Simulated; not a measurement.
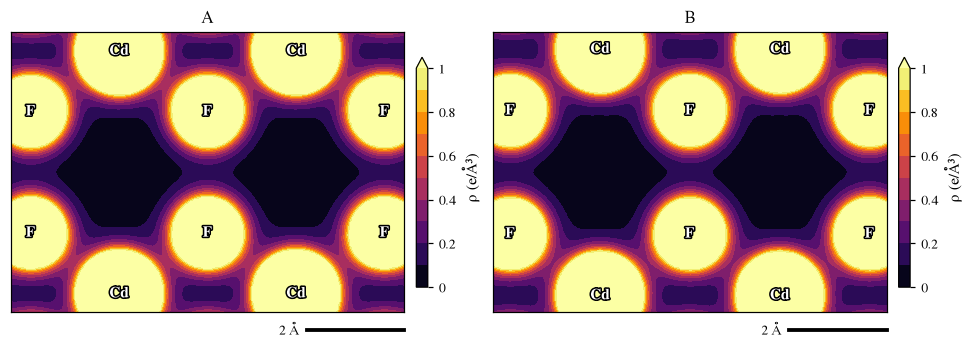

CdF2. The valence electron density of two cells that differ in size, on the (011̄) plane of each (indices in the axes of the calculation cell), at one length scale and on one colour scale: B has 11.4 Å³ an atom and A 10.9.

Level of theory: DFT PBEsol, scalar-relativistic, plane waves, PAW.

Question: What changes from the larger cell to the smaller?

Answer: From the larger cell to the smaller, the shortest Cd–F contact goes from 2.24 to 2.20 Å, and the density at its midpoint from 0.41 to 0.45 e/Å³; the pressure goes from 19 to 29 GPa; the Kohn–Sham gap goes from 3.3 eV to 3.5 eV.

Timing: of two timed runs behind this (PBEsol single point), the shorter took 3.4 s of wall time and the longer 3.9 s, on one thread of Arm Neoverse V1. Shared hosts; development build.
